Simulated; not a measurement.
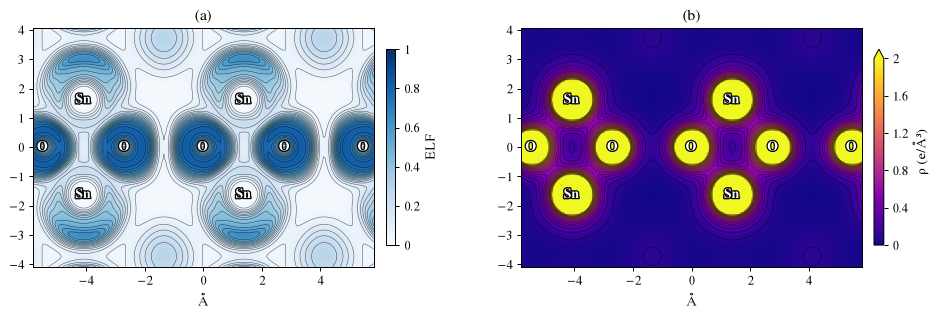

*SnO. (a) ELF; (b) valence electron density on the (101̄) plane of the conventional cell.*

Space group C2/m; not relaxed (largest force 1.3 eV/Å); computed pressure about 2 GPa in this cell.

Level of theory: DFT PBE, scalar-relativistic, plane waves, PAW.

Question: What does the map show?

Answer: The plane passes through Sn and O nuclei. Sn–O (2.14 Å): ρ is about 0.57 e/Å³ halfway; the ELF peaks at about 0.80 in the valence shell of O, 0.6 Å from its nucleus, and is about 0.25 at the midpoint; no localised pair shows between them. Between the atoms the lowest density in this plane is 0.02 e/Å³.

Run time: the PBE single point behind this took 22 s of wall time on one thread of Intel Xeon Platinum 8488C (Sapphire Rapids). Shared host; development build.
